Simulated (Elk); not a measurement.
System: Mo (space group Im-3m).

Calculation (Elk 11.2.3 (patched build)): all-electron LAPW DFT, no spin polarisation; energies at scaled volumes of the given cell, shape and fractions fixed, counted from the fit's minimum, third-order Birch-Murnaghan fit. All runs: no spin polarisation.

- k mesh: 12×12×12
- occupations: Fermi–Dirac
- smearing width: 0.05 eV
- potentials: APW+lo converged

Predict the energy against volume, with one curve for each functional. The cases: PBEsol; LDA.

The fitted equilibrium volumes, smallest first, are LDA 15.066, PBEsol 15.322 Å³/atom. The fitted bulk moduli, smallest first, are PBEsol 283.6, LDA 296.9 GPa.

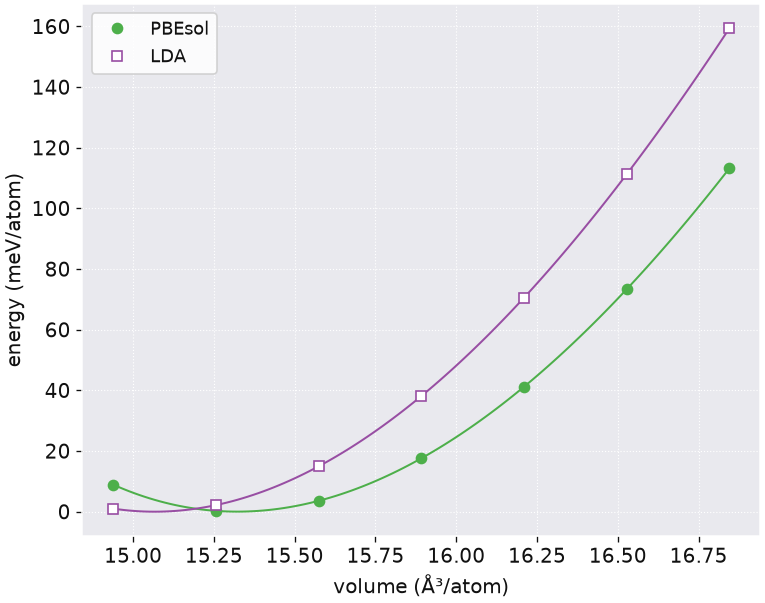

Timing: of two timed runs behind this, the shorter took 98 s of wall time and the longer 2.9 min, on 2 to 4 threads of Arm Neoverse V2 or Intel Xeon at 2.5 GHz (Skylake/Cascade Lake). The hosts were shared with other jobs.
